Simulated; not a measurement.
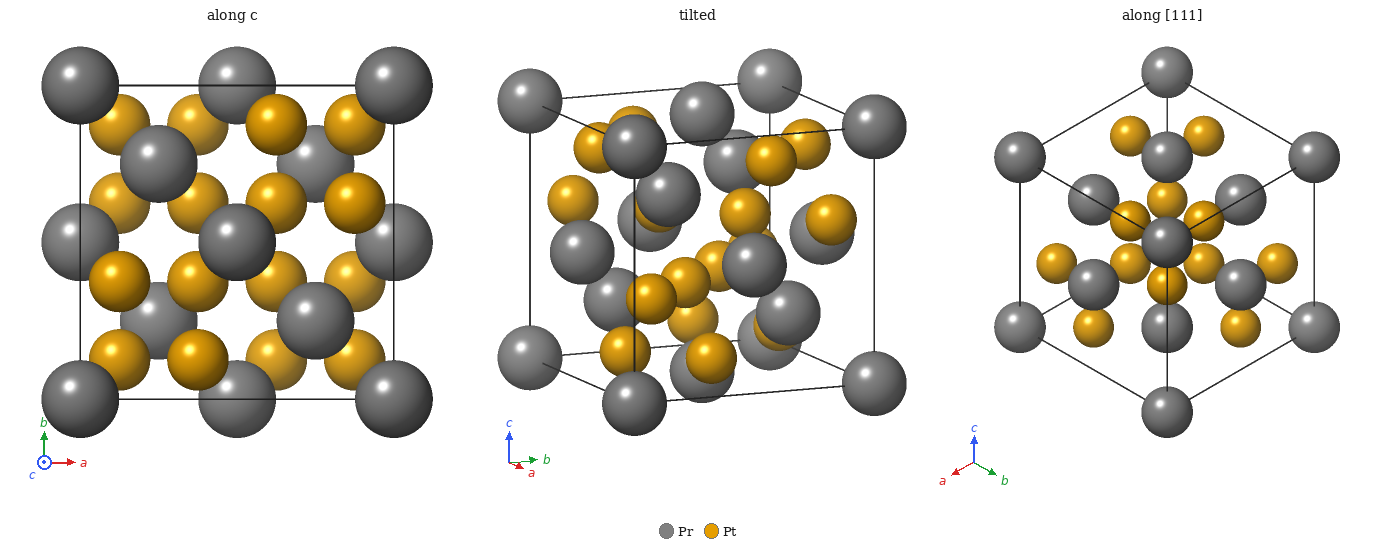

View along the c axis, slightly off an axis and along [111], drawn as a spheres-only model. Thin lines show the conventional unit cell, with boundary atoms drawn in all their periodic places.

Cell constants: a = 7.731 Å, b = 7.731 Å, c = 7.731 Å, α = 90.00°, β = 90.00°, γ = 90.00°.

### What is the formula unit?

PrPt₂. The cell holds 8 Pr, 16 Pt, counting shared atoms by their share.

### State the space group and its number.

Fd-3m (No. 227), with Pr on 8a and Pt on 16d.

### Which prototype does it follow?

Cubic Laves phase (C15, MgCu₂ type).

Note that this is a structure as deposited in the Crystallography Open Database, scaled to 100.9 % of the listed volume, and that it hasn't been relaxed. A calculation with the program used it as input.

At this level of theory the cell isn't at rest (compressed, at 5 GPa), so its distances can differ from those at equilibrium, the more so the softer the solid.

The run behind this (6 atoms in its input) took 2.1 min of wall time on one thread (processor not recorded). The program was a development build.
